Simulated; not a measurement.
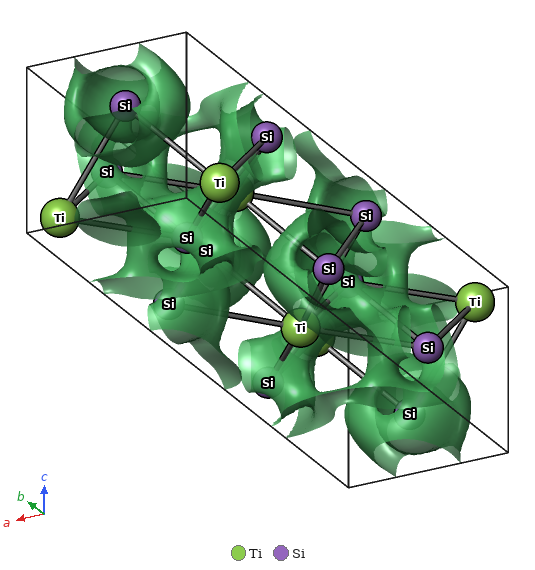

*TiSi2. Isosurface of the ELF at 0.65 (green), seen at an oblique angle. Only the valence region is drawn (cores and ρ < 0.01 e/Å³ removed). Sticks mark near contacts.*

Space group Cmcm; a cell that goes back to a database of computed crystals (as listed there, or changed since), not necessarily the ambient phase; computed pressure about −2 GPa in this cell.

The calculation used Kohn-Sham DFT of a periodic cell, PBEsol, built-in PAW.

Core electrons are frozen (PAW), and the valence fields are smoothed inside the atomic spheres.

What do the ELF domains correspond to?

Answer. The surface consists of channels that run through the cell in one direction and sheets that run through the cell in two directions, counted in one cell of 12 atoms. Regions shared between cells count once.

Values along some short contacts:
Si–Si (2.38 Å): the ELF peaks at about 0.75 between the atoms. Ti–Si (2.58 Å): the ELF peaks at about 0.75 in the valence shell of Si, 0.9 Å from its nucleus, and is about 0.40 at the midpoint.

Metal or insulator at this level of theory?

Answer. It is metallic or semimetallic at this level of theory: no gap opens.

Run time: the run behind this (6 atoms in its input) took 26 s (wall time) on 2 threads of Intel Xeon at 2.5 GHz (Skylake/Cascade Lake), with a peak memory of 0.66 GiB. The command was `dft run input.yaml --threads 2 --pin off --max-ram 5632MiB --backend cpu --events-out ev --progress --plain --runs-dir out`. The host was shared, and the program was a development build.
